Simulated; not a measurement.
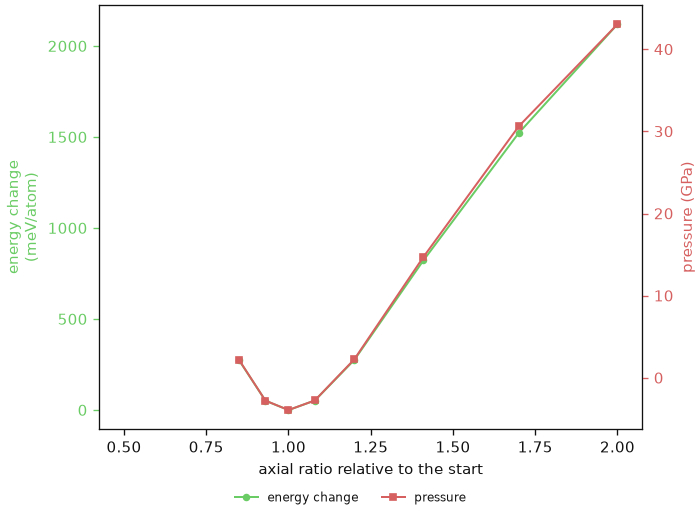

Plotted: energy change and pressure against relative axial ratio for BAs, space group F-43m (No. 216).

Starting cell:
```yaml
crystal:
  lattice:
    - [0.00000, 2.38850, 2.38850]
    - [2.38850, 0.00000, 2.38850]
    - [2.38850, 2.38850, 0.00000]
  atoms:
    - { symbol: B, position: [0.00000, 0.00000, 0.00000] }
    - { symbol: As, position: [0.75000, 0.75000, 0.75000] }
```

Computed with an electronic-structure code: deformation of a crystal at fixed volume, lengths along the axis scaled against those across it, fractional coordinates fixed, by plane-wave density functional theory with PAW datasets, free energies less that of the undisturbed cell, pressure positive in compression; scalar-relativistic. Level: LDA, no spin polarisation.

```csv
setting,value
wave cutoff,420 eV
k mesh,12×12×12
occupations,Gaussian
smearing width,0.05 eV
k shift,"(0, 0, 0) (mesh steps)"
start,as given
path,trigonal
axis direction,"(0.5774, 0.5774, 0.5774) (Cartesian unit vector)"
```

The points at relative axial ratio 0.50, 0.60 and 0.71 are left out of the plot. What values does the calculation give there?

```json
{"axial ratio relative to the start": "0.50", "energy change (meV/atom)": "6341", "pressure (GPa)": "121"}
{"axial ratio relative to the start": "0.60", "energy change (meV/atom)": "3216", "pressure (GPa)": "65"}
{"axial ratio relative to the start": "0.71", "energy change (meV/atom)": "1354", "pressure (GPa)": "26"}
```

Caveats: atoms far too close at some points of the scan; gap closes along the scan on a mesh chosen for the insulator; reference crystal is not relaxed.

Run times: 10 of the runs behind this (LDA single point; inputs of 2 atoms) took 3.6 to 6.7 s of wall time each (median 5.3 s), on one thread of Arm Neoverse V2. Launch command: `dft run input.yaml --threads 1 --pin off --max-ram 2560MiB --backend cpu --events-out ev --progress --plain --runs-dir out`. The hosts were shared with other jobs. The program was a development build.
